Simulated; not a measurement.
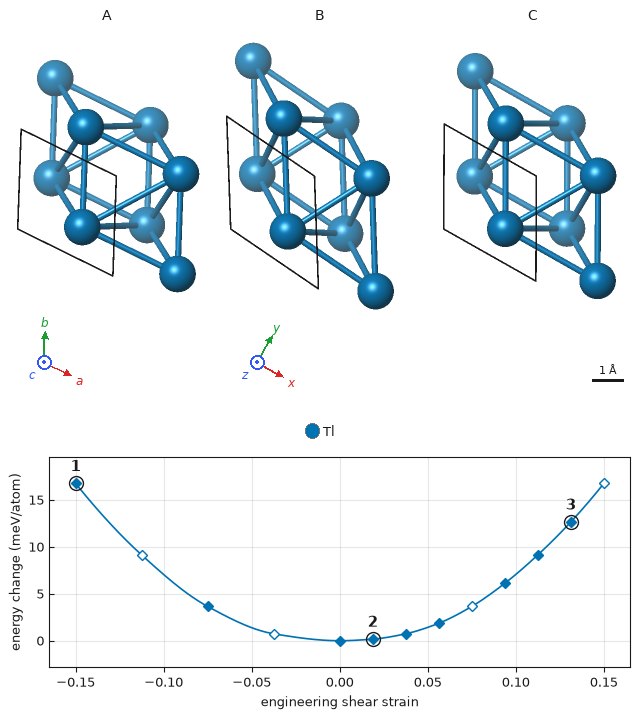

A scan of solid Tl (P6_3/mmc): the cell is strained in shear in the xy plane, with the atoms kept at their fractional coordinates. x, y and z are the Cartesian axes of the input. The frames are shuffled; the numbered points of the plot belong to them. Hollow markers are points alike by symmetry, not computed again. The picture is a ball-and-stick view of the cell of the calculation, repeated 2 × 2 × 1 with one cell outlined, seen along the c axis.

All numbers below come from DFT PBEsol, scalar-relativistic, plane waves, PAW. Settings: plane-wave cutoff 420 eV; k-point mesh 18 × 18 × 10; occupations gaussian; smearing width 0.15 eV; no spin polarisation. Energies (free energies at the smearing named) are counted from the cell as listed in its source, which wasn't relaxed.

Which frame belongs to which numbered point?

Answer. Point 1 is frame B (the strain −0.15, 16.7 meV/atom); 2 is frame C (the strain 0.0187, 0.2 meV/atom); 3 is frame A (the strain 0.1312, 12.6 meV/atom). The lowest computed point lies at the strain 0.00 (0.0 meV/atom). At the ends of the scan the energy is 16.7 meV/atom (−0.15) and 16.7 meV/atom (0.15). The distortion takes the space group from P6_3/mmc to P2_1/m. At the strain −0.15 the cell of the drawing goes a 3.456 → 3.466 Å, b 3.456 → 3.683 Å, γ 120.0° → 126.3°.

Timing: 9 of the runs behind this (PBEsol single point; inputs of 2 atoms) took 14 to 57 s of wall time each (median 44 s), on one thread of Arm Neoverse V1. Launch command: `dft run input.yaml --threads 1 --pin off --max-ram 2560MiB --backend cpu --events-out ev --progress --plain --runs-dir out`. The hosts were shared, and the program was a development build.
